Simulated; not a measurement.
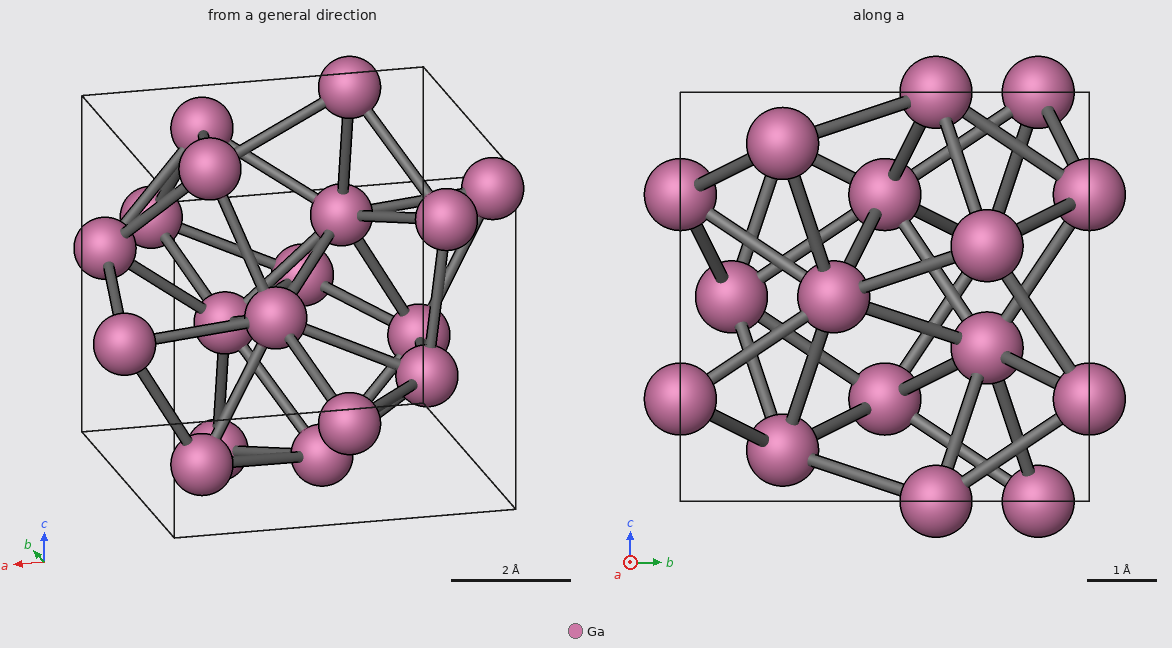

Structure drawing (ball-and-stick), viewed from a general direction and along the a axis. The lines enclose the conventional unit cell; boundary atoms appear with their images.

**How many atoms does the cell contain?**

12 (gallium), counting shared atoms by their share.

**To which lattice type does it belong?**

Body-centred cubic.

**Identify the space group.**

I-43d (No. 220), with Ga on 12b.

**Is the bonded network molecular, chain-like, layered or three-dimensional?**

The bonds build a three-dimensional framework.

The structure comes from a structure listed in the Materials Project. Earlier steps of the study may have refined or changed the cell and positions. An electronic-structure calculation with the program was run on it.

Time and hardware: the PBEsol single point behind this (6 atoms in its input) took 4.5 s of wall time on one thread (processor not recorded). The program was a development build.
